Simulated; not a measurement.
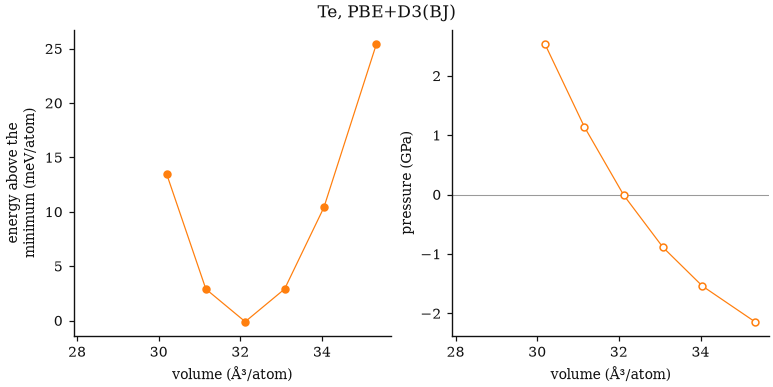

The plot gives the computed energy above the minimum and pressure against volume for Te, space group P3_121 (No. 152).

Cell as given: a = 4.319 Å, b = 4.319 Å, c = 5.966 Å, α = 90.00°, β = 90.00°, γ = 120.00°; 3 atoms.

Computed with an electronic-structure code: third-order Birch-Murnaghan fit to density functional energies at scaled volumes of the given relaxed cell, shape and atoms relaxed at each volume (as far as symmetry leaves them free); energies count from the fitted minimum; plane waves with PAW datasets, Γ-centred k mesh. Level: PBE with D3(BJ), no spin polarisation.

| setting | value |
| --- | --- |
| wave cutoff | 420 eV |
| k mesh | 12×12×8 |
| occupations | Gaussian |
| smearing width | 0.1 eV |

The points at volume 28.265 Å³/atom and 29.228 Å³/atom are left out of the plot. What values does the calculation give there?

```
volume (Å³/atom)  energy above the minimum (meV/atom)  pressure (GPa)
          28.265                                 64.8            6.14
          29.228                                 33.5            4.20
```

Limits of the calculation: a crossing between the sampled k points may be missed; the gap is small or closes, and spin-orbit coupling could change it.

Wall-clock times with 3 atoms in the input, where recorded: PBE+D3(BJ) cell relaxation, 58 s; PBE+D3(BJ) fixed-volume relaxation (7 runs), 77 s to 2.5 min each. They ran on one thread of Arm Neoverse V2. The times give a sense of scale, and aren't a controlled comparison. The hosts were shared, so the times are rough. The program was a development build.
